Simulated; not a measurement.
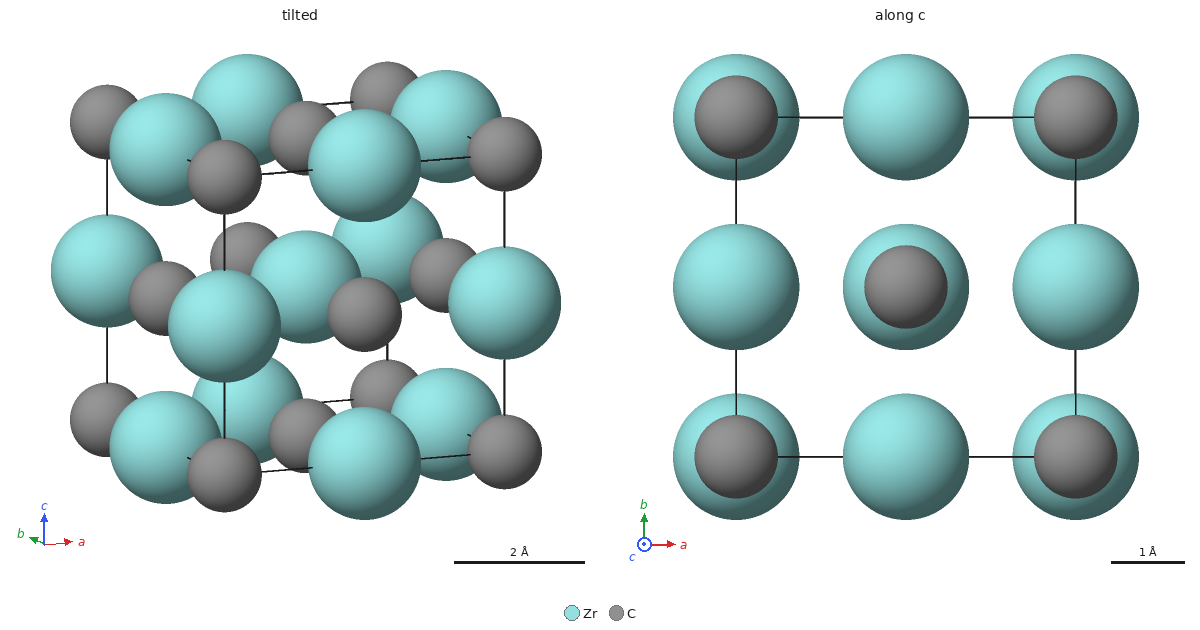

The image is a spheres-only drawing of a crystal, viewed slightly off an axis and along the c axis. The lines enclose the conventional unit cell; boundary atoms appear with their images.

Cell constants: a = 4.70 Å, b = 4.70 Å, c = 4.70 Å, α = 90.00°, β = 90.00°, γ = 90.00°.

Count the atoms and give the formula.

Answer. ZrC. The cell holds 4 Zr, 4 C, counting shared atoms by their share.

What kind of lattice is this?

Answer. Face-centred cubic.

What is the Hermann-Mauguin symbol of the space group?

Answer. Fm-3m (No. 225), with Zr on 4b and C on 4a.

Give the prototype.

Answer. Rock salt (NaCl type).

The model was built from a measured structure from the Crystallography Open Database. Earlier steps of the study may have refined or changed the cell and positions. It was run through an electronic-structure code as a DFT input.

At this level of theory the cell isn't at rest (stretched, at -5 GPa), so its distances can differ from those at equilibrium, the more so the softer the solid.

Time and hardware: a run of the calculation behind this (2 atoms in its input) needed 9.1 s on one thread of Intel Xeon 6975P-C (Granite Rapids), with a peak memory of 0.44 GiB. The host was shared, so the time is rough. The program was a development build.
